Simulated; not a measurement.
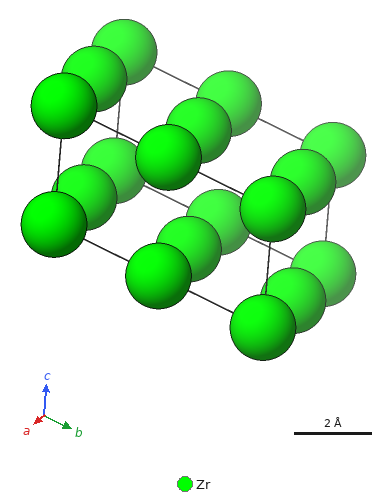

Starting frame of a dynamics run of a 4-atom cell of Zr (set up in Im-3m). The picture is a spheres-only view of the simulation cell, seen slightly off an axis.

The calculation used DFT, PBE, PAW with the program's default frozen-core files, scalar-relativistic.

Input
```yaml
crystal:
  lattice:
    - [-3.62, 3.62, 3.62]
    - [3.62, -3.62, 3.62]
    - [1.81, 1.81, -1.81]
  atoms:
    - { symbol: Zr, position: [0.0, 0.0, 0.0] }
    - { symbol: Zr, position: [0.0, 0.5, 0.0] }
    - { symbol: Zr, position: [0.5, 0.0, 0.0] }
    - { symbol: Zr, position: [0.5, 0.5, 0.0] }
kpoints:
  mp_grid: { grid: [4, 4, 7] }
scf:
  occupations: { method: fermi_dirac, width: 0.08 }
hamiltonian:
  xc: pbe
  pseudopotentials: { kind: paw }
output:
  forces: true
  stress: true
md:
  timestep: 1.5
  n_steps: 30
  ensemble: nvt_langevin
  temperature: 1200
  initial_velocities: maxwell_boltzmann
  seed: 468014
```

Command:
```bash
dft run input.yaml --threads 2 --pin off --max-ram 4096MiB --backend cpu --events-out ev --progress --plain --runs-dir out
```

Predict how the run goes.

The mean temperature in the second half is 971 K (standard deviation 230 K). The potential energy still changes at the end, so equilibrium isn't shown. The potential energy in the second half lies on average 18.9 meV per atom above the first frame. The mean pressure there is −1.0 GPa. Root-mean-square distances from the starting positions over the second half, with the common drift of all atoms taken out: Zr 0.17 Å. The run lasts only 45 fs, too short to tell vibration from diffusion.

Along the run (each row but the first and the last is the mean over the interval that it begins):

| time (fs) | potential energy (meV/atom) | T (K) | p (GPa) |
| --- | --- | --- | --- |
| 0.0 | 0.0 | 900 | -2.1 |
| 4.5 | 0.7 | 1098 | -1.9 |
| 9.0 | 1.7 | 1426 | -1.7 |
| 13.5 | 3.3 | 1105 | -1.7 |
| 18.0 | 5.8 | 930 | -1.7 |
| 22.5 | 8.7 | 756 | -1.6 |
| 27.0 | 11.9 | 908 | -1.4 |
| 31.5 | 17.2 | 1237 | -0.9 |
| 36.0 | 23.7 | 1227 | -0.6 |
| 40.5 | 29.1 | 792 | -0.6 |
| 45.0 | 31.0 | 768 | -0.5 |

The paths of the atoms, magnified 3 times:

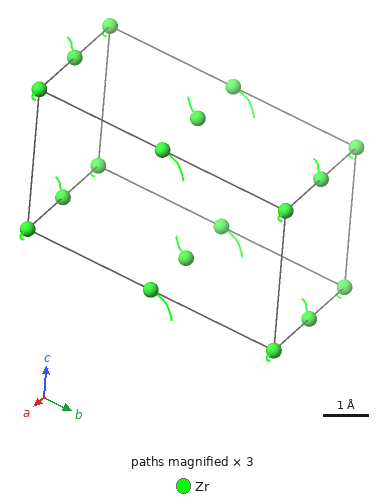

The run took 3 min on 2 threads of AMD EPYC 7R43 64-Core Processor (Zen 3) (shared host), peak memory 0.54 GiB.
